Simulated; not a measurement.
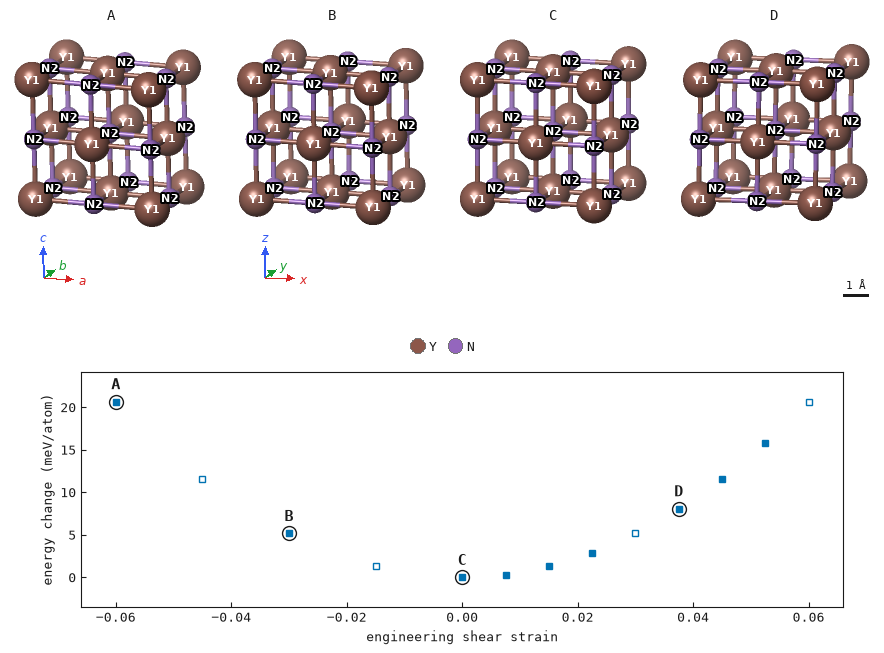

Energy scan for solid YN (Fm-3m), in which the cell is strained in shear in the xz plane, with the atoms kept at their fractional coordinates. x, y and z are the Cartesian axes of the input. The lettered frames are marked on the plot. Hollow markers are points alike by symmetry, not computed again. The picture is a ball-and-stick view of the conventional cell (4 times the calculation's cell), seen slightly off an axis. Lengths and directions refer to the drawn axes.

Computed with DFT PBE, scalar-relativistic, plane waves, PAW. Set-up: plane-wave cutoff 420 eV; k-point mesh 12 × 12 × 12; occupations gaussian; smearing width 0.03 eV; no spin polarisation. Energies (free energies at the smearing named) are counted from the cell as listed in its source, which wasn't relaxed.

Describe the profile.

Answer. Of the computed points the lowest is at the strain 0.00, 0.0 meV/atom. The end points stand at 20.7 meV/atom (−0.06) and 20.7 meV/atom (0.06). The unrelaxed reference is under a pressure of 2.9 GPa. The distortion takes the space group from Fm-3m to Immm. At the strain −0.06 the cell of the drawing goes a 4.877 → 4.879 Å, c 4.877 → 4.879 Å, β 90.0° → 93.4°.

Time and hardware: 9 of the runs behind this (PBE single point; inputs of 2 atoms) took 2.5 to 4.7 s of wall time each (median 4.6 s), on one thread of Arm Neoverse V1 (where recorded). Some hosts were shared, so the times are rough. The program was a development build.
